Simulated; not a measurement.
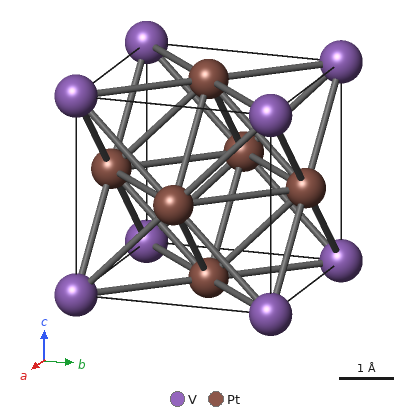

Shown here is a ball-and-stick view of the crystal, taken slightly off an axis. The parallelepiped is the conventional unit cell.

VPt3, Cu₃Au (L1₂) type, space group Pm-3m (No. 221), a = 3.870 Å, b = 3.870 Å, c = 3.870 Å, α = 90.00°, β = 90.00°, γ = 90.00°. The model was built from a structure as deposited in the Crystallography Open Database. Earlier steps of the study, as a rule a relaxation of our own, may have changed the cell and positions, so they can lie some per cent off the listed ones. It was run through an electronic-structure code as a DFT input.

This one geometry was computed with an electronic-structure code (DFT, plane waves, PAW) at three levels of theory: LDA, PBE with spin-orbit coupling and PBE.

Question: Which level gives the highest pressure at this volume, and what does that say about its equilibrium volume?

Answer: Highest: PBE with spin-orbit coupling (9.5 GPa) and PBE (9.9 GPa), which points to the largest equilibrium volume. Lowest, with the smallest volume: LDA (-6.0 GPa). Levels within 0.5 GPa of each other can't be told apart.

Question: How does the band gap change with the level of theory?

Answer: All levels give a metal.

Question: Collect the results in a table.

Answer:
| level | cutoff (eV) | k-mesh of the run's cell | gap (eV) | pressure (GPa) | absolute moment (μB/atom) |
| --- | --- | --- | --- | --- | --- |
| LDA | 420 | 10×10×10 | metal | -6.0 | 0.40 |
| PBE with spin-orbit coupling | 420 | 10×10×10 | metal | 9.5 | 0.44 |
| PBE | 420 | 10×10×10 | metal | 9.9 | 0.45 |

Gaps are taken on the k-mesh, the band path or extra points of each run.

Wall times with 4 atoms in the input: LDA single point, 7.2 s on 4 threads of Arm Neoverse V1; PBE single point, 19 s on 4 threads of AMD EPYC 7571; PBE single point with spin-orbit coupling, 2.7 min on 4 threads of AMD EPYC 7571. Launch command: `dft run input.yaml --threads 4 --pin off --max-ram 9216MiB --backend cpu --events-out ev --progress --plain --runs-dir out`. Each time covers all that its run computed. The hosts were shared with other jobs. The program was a development build.
